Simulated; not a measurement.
System: MoS2.

The calculation's input:

```
crystal:
  lattice:
    - [3.1191256785, 0.0, 0.0]
    - [-1.5595628393, 2.7012420752, 0.0]
    - [0.0, 0.0, 16.9807333112]
  atoms:
    - { symbol: Mo, position: [0.0, 0.0, 0.0] }
    - { symbol: S, position: [0.3333333333, 0.6666666667, 0.91050702] }
    - { symbol: S, position: [0.3333333333, 0.6666666667, 0.08949298] }
hamiltonian:
  xc: pbe
  pseudopotentials: { kind: paw }
kpoints:
  mp_grid: { grid: [10, 10, 2] }
scf:
  occupations: { method: fermi_dirac, width: 0.05 }
output:
  forces: true
  stress: true
  eigenvalues: true
  write_density: true
  write_potential: true
  elf: true
  volumetric_format: npy
```

Run with:

```sh
dft run input.yaml --threads 2 --pin off --max-ram 5120MiB --backend cpu --events-out ev --progress --plain --runs-dir out
```

Below, planes, directions and counts refer to the conventional cell (a = 3.12 Å, b = 3.12 Å, c = 16.98 Å, α = 90.00°, β = 90.00°, γ = 120.00°).

Space group P-6m2; a cell that goes back to a database of computed crystals (as listed there, or changed since), not necessarily the ambient phase; not relaxed (largest force 1.3 eV/Å); computed pressure about 4 GPa in this cell.

Method: Kohn-Sham DFT of a periodic cell, PBE, built-in PAW.

> What will maps of the valence pseudo-density and electron localisation function show?

Mo–S (2.36 Å): ρ is about 0.66 e/Å³ halfway; the ELF peaks at about 0.85 in the valence shell of S, 0.8 Å from its nucleus, and is about 0.45 at the midpoint.

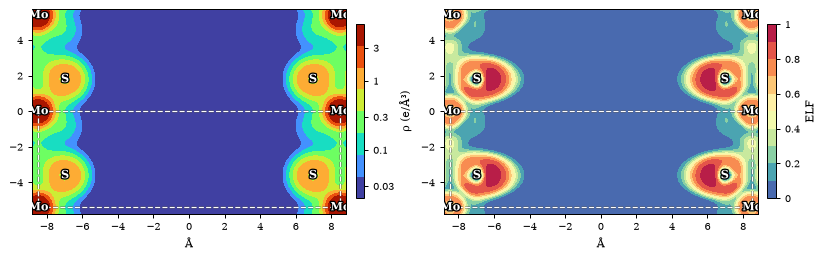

Computed valence pseudo-density and electron localisation function on the (110) plane of the conventional cell, in this order. 

Core electrons are frozen (PAW), and the valence fields are smoothed inside the atomic spheres.

The PBE single point behind this (3 atoms in its input) needed 4.6 s on 2 threads of Intel Xeon at 2.7 GHz, with a peak memory of 0.41 GiB. The host was shared with other jobs. The program was a development build.
